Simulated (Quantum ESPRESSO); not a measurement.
**Energy of FeO along an even scaling of the cell**

System: FeO (R-3m, 2 atoms in the cell).
Method: Kohn-Sham DFT of a periodic cell, LDA, GBRV 1.5 LDA, spin-polarised (Quantum ESPRESSO 7.5).

The 7 runs differ only in the geometry, by an even scaling of the cell at fixed fractional positions. The structure derives from an entry of the Crystallography Open Database.

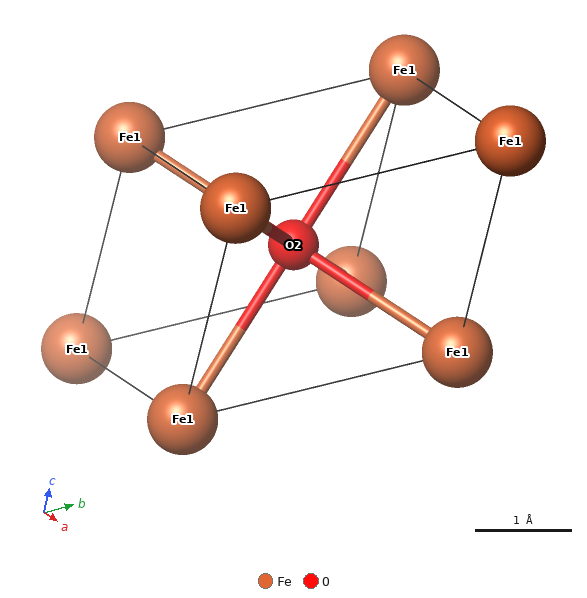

Figure 1. The structure of run 4 (ball-and-stick view of the reduced cell, seen slightly off an axis; atoms are numbered from 1 in the order of the input). An atom can appear more than once, as a periodic image.

### Input of run 4
```
&CONTROL
  calculation = 'scf'
  prefix = 'pwscf'
  outdir = './tmp'
  pseudo_dir = './pseudo'
  tprnfor = .true.
  tstress = .true.
  disk_io = 'nowf'
/
&SYSTEM
  ibrav = 0
  nat = 2
  ntyp = 2
  ecutwfc = 56
  ecutrho = 448
  nbnd = 21
  occupations = 'smearing'
  smearing = 'fd'
  degauss = 0.00367493
  nspin = 2
  starting_magnetization(1) = 0.1875
  starting_magnetization(2) = 0
/
&ELECTRONS
  conv_thr = 4d-10
  electron_maxstep = 120
  mixing_beta = 0.3
/
ATOMIC_SPECIES
Fe    55.8450 fe_lda_v1.5.uspp.F.UPF
O     15.9990 o_lda_v1.2.uspp.F.UPF
CELL_PARAMETERS angstrom
   1.5188209023    0.8768916568    2.5195772846
  -1.5188209023    0.8768916568    2.5195772846
   0.0000000000   -1.7537833136    2.5195772846
ATOMIC_POSITIONS crystal
Fe     0.0000000000    0.0000000000    0.0000000000
O      0.5000000000    0.5000000000    0.5000000000
K_POINTS automatic
11 11 11 0 0 0
```

Command:
```bash
OMP_NUM_THREADS=1 mpirun -n 2 pw.x -nk 2 -in pw.in > pw.out
```

Lattice vectors (Å) and fractional positions of run 4:
```
   1.518821    0.876892    2.519577
  -1.518821    0.876892    2.519577
   0.000000   -1.753783    2.519577
Fe  0.000000  0.000000  0.000000
O   0.500000  0.500000  0.500000
```

Run 5 differs from it as follows:
```diff
-   1.5188209023    0.8768916568    2.5195772846
-  -1.5188209023    0.8768916568    2.5195772846
-   0.0000000000   -1.7537833136    2.5195772846
+   1.5288796120    0.8826990556    2.5362637132
+  -1.5288796120    0.8826990556    2.5362637132
+   0.0000000000   -1.7653981111    2.5362637132
```

### Results, with one run withheld

```tsv
run	volume per atom (Å³)	free energy per atom, from the lowest run given (meV)	pressure (GPa)
1	9.463	0.00	−5.25
2	9.664	8.97	−9.36
3	9.866	22.84	−13.03
4	10.067	41.10	−16.32
5	10.268	?	?
6	10.470	88.81	−21.78
7	10.671	117.44	−24.06
```

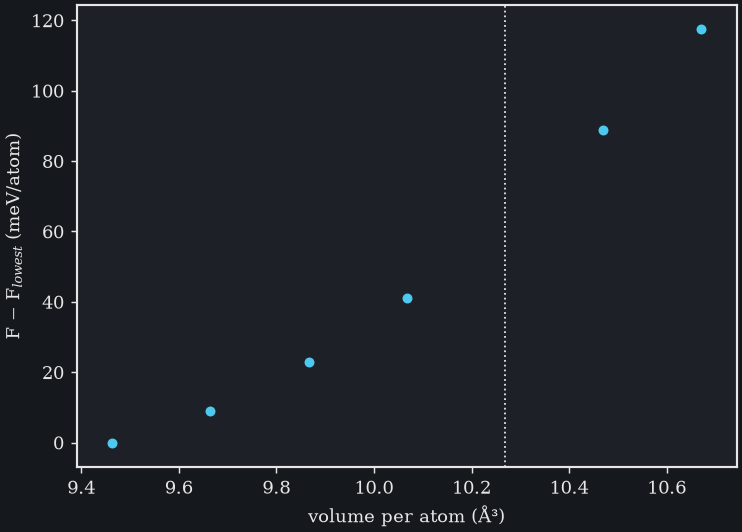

Figure 2. Free energy per atom of the runs given; the dotted line marks run 5.

Fit the runs given and predict run 5.

A cubic polynomial in V^(−2/3) (the Birch–Murnaghan form), fitted to the 6 runs given, misses them by at most 0.03 meV per atom. With x = V^(−2/3) − 0.21518 Å⁻², it reads F = 36.299 − 6694.5 x + 2.7908e+05 x² + 2.1064e+05 x³ (meV per atom). At run 5 it gives 63.16 meV per atom, and the run itself gives 63.22. The slope of the fit gives a pressure −dF/dV of −19.03 GPa there, and the run prints −19.21 GPa. The two needn't agree exactly: the fit is approximate, and the printed stress is taken on a finite basis. The fit has no minimum inside this range.

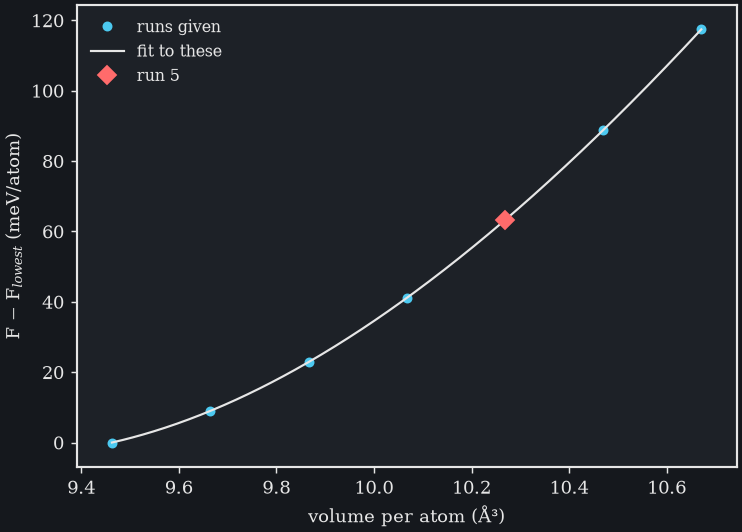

Figure 3. The fit and the withheld run.

### Some lines of the output (run 5)
```
[...]
     total energy              =    -282.55313228 Ry
     total energy              =    -282.55883806 Ry
     total energy              =    -282.56058312 Ry
     total energy              =    -282.56089725 Ry
     total energy              =    -282.56090930 Ry
     total energy              =    -282.56091662 Ry
     total energy              =    -282.56091728 Ry
     total energy              =    -282.56091730 Ry
     total energy              =    -282.56091731 Ry
     the Fermi energy is    13.5557 ev
!    total energy              =    -282.56091731 Ry
     The total energy is F=E-TS. E is the sum of the following terms:
     Computing stress (Cartesian axis) and pressure
          total   stress  (Ry/bohr**3)                   (kbar)     P=     -192.15
```

Cost: 7 timed runs behind this (LDA single point; inputs of 2 atoms) took 58 to 63 s of wall time each (median 61 s), on 2 MPI ranks of Arm Neoverse V1. The hosts were shared with other jobs.
